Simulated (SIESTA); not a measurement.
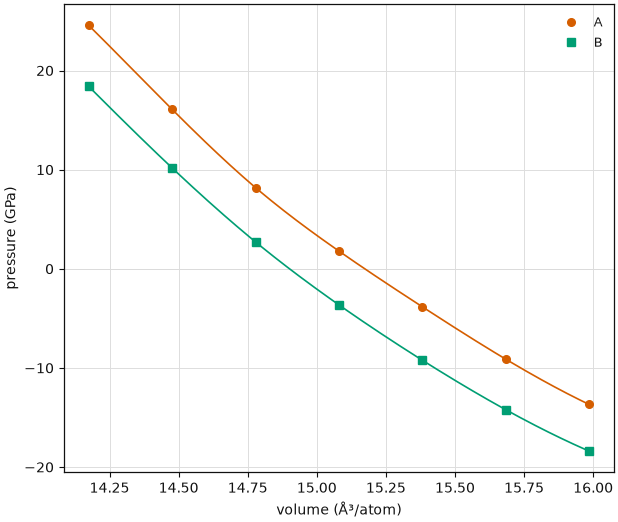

The picture above shows the pressure against volume, with one curve for each functional, for Pt (space group Fm-3m). The labels are replaced by letters. In alphabetical order the cases are: LDA; PBEsol.

Method: DFT in numerical atomic orbitals with pseudopotentials, no spin polarisation; energies at scaled volumes of the given cell, shape and fractions fixed, counted from the fit's minimum, third-order Birch-Murnaghan fit (SIESTA 5.4.2). All runs: no spin polarisation.

k mesh 12×12×12; occupations Fermi–Dirac; smearing width 0.05 eV; potentials PseudoDojo 0.4 standard, converted to PSML, two zetas on semicore shells.

Which letter stands for which functional?

A: PBEsol; B: LDA.

Caveats: mulliken charges mean little with such far-reaching orbitals; short basis over semicore shells; spin-orbit coupling left out, heavy elements.

Time and hardware: 16 timed runs behind this took 23 s to 4.9 min of wall time each (median 35 s), on one thread of Intel Xeon 6975P-C (Granite Rapids) or Intel Xeon Platinum 8375C (Ice Lake). The hosts were shared with other jobs, which can slow a run.
